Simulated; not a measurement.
System: InGa₃N₄, space group P3m1 (No. 156).

Structure:
```yaml
crystal:
  lattice:
    - [3.26399, 0.00000, 0.00000]
    - [-1.63199, 2.82670, 0.00000]
    - [0.00000, 0.00000, 10.71344]
  atoms:
    - { symbol: In, position: [0.00000, 0.00000, 0.99786] }
    - { symbol: Ga, position: [0.66667, 0.33333, 0.25936] }
    - { symbol: Ga, position: [0.66667, 0.33333, 0.73802] }
    - { symbol: Ga, position: [0.00000, 0.00000, 0.49855] }
    - { symbol: N, position: [0.66667, 0.33333, 0.07984] }
    - { symbol: N, position: [0.66667, 0.33333, 0.55610] }
    - { symbol: N, position: [0.00000, 0.00000, 0.31671] }
    - { symbol: N, position: [0.00000, 0.00000, 0.79536] }
```

Displacement pattern for amplitude 1 (x, y, z for each atom, in the order of the cell):
```csv
atom,x,y,z
In1,0.71,0.71,0.00
Ga2,0.00,0.00,0.00
Ga3,-0.58,-0.58,0.00
Ga4,-0.51,-0.51,0.00
N5,0.64,0.64,0.00
N6,-0.50,-0.50,0.00
N7,-0.04,-0.04,0.00
N8,-0.52,-0.52,0.00
```

Method: a normal mode of the cell frozen into a crystal at growing amplitude, by plane-wave density functional theory with PAW datasets, free energies less that of the undisturbed cell, pressure positive in compression; scalar-relativistic. Level: PBEsol, no spin polarisation.

| setting | value |
| --- | --- |
| wave cutoff | 420 eV |
| k mesh | 12×12×4 |
| occupations | Gaussian |
| smearing width | 0.05 eV |
| k shift | (0, 0, 0) (mesh steps) |
| start | relaxed |

What does the calculation give for the energy change, force along the mode and pressure against mode amplitude? The mode amplitude takes the values −0.12, −0.06, 0.00, 0.03, 0.09 Å.

The energy rises on both sides of the starting structure, which is therefore the lowest of these points. The energy change is 34.2 meV/cell at mode amplitude −0.12 Å and 19.4 meV/cell at 0.09 Å; the lowest computed point is at mode amplitude 0.00 Å (0.0 meV/cell), and no other minimum shows. The force along the mode falls from 0.57 eV/Å at mode amplitude −0.12 Å to −0.43 eV/Å at 0.09 Å, and changes sign near 0.00 Å. The pressure goes from −0.119 GPa at mode amplitude −0.12 Å to −0.067 GPa at 0.09 Å, not monotonically, with a high of 0.003 GPa at 0.00 Å.

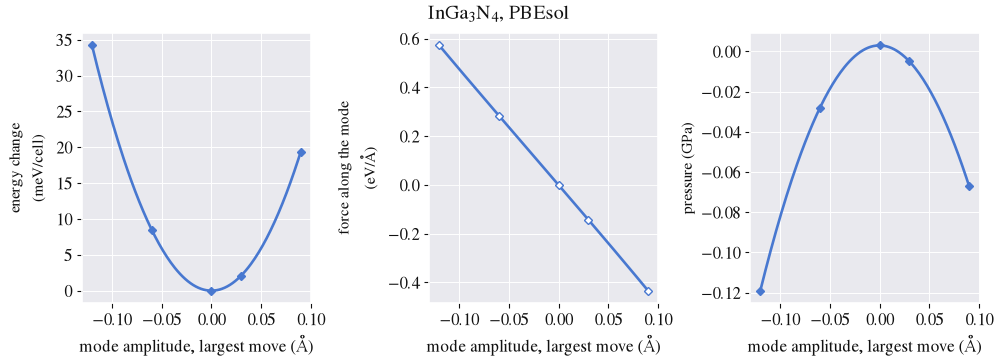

Run times: 5 of the runs behind this (PBEsol single point; inputs of 8 atoms) took 21 to 87 s of wall time each (median 68 s), on 2 threads of Arm Neoverse V1. Launch command: `dft run input.yaml --threads 2 --pin off --max-ram 5120MiB --backend cpu --events-out ev --progress --plain --runs-dir out`. The hosts were shared, so the times are rough. The program was a development build.
